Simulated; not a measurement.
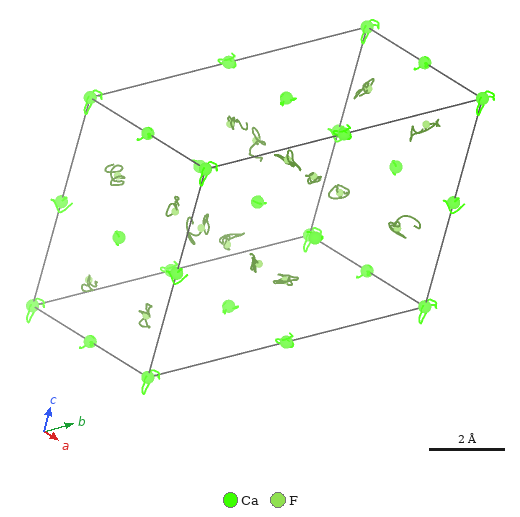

A Born-Oppenheimer molecular dynamics run of a 24-atom cell of CaF$_{2}$ (set up in Fm-3m), 380 fs long. Lines trace each atom's path, in the colour of its element; spheres stand at the starting positions. Seen slightly off an axis in the reduced simulation cell.

Computed with an electronic-structure code, DFT LDA, scalar-relativistic, plane waves, PAW. Set-up: plane-wave cutoff 420 eV; k-point mesh 2 × 2 × 2; Fermi-Dirac smearing 0.05 eV; low-accuracy preset; Langevin thermostat (NVT); set temperature 900 K; time step 2 fs; friction 0.01 per fs.

Q: Describe the motion.

A: In the second half of the run the atoms are, in the root-mean-square, this far from where they began (common drift taken out): F 0.33 Å, Ca 0.21 Å. That is small against the typical shortest distance between atoms in the first frame, about 2.4 Å: the atoms vibrate about their sites and the arrangement holds.

Limits of the set-up: the program's low-accuracy preset was used.

Cost: 12 min on 2 threads of AMD EPYC 9R14 (Zen 4), on a shared host, peak memory 0.99 GiB.
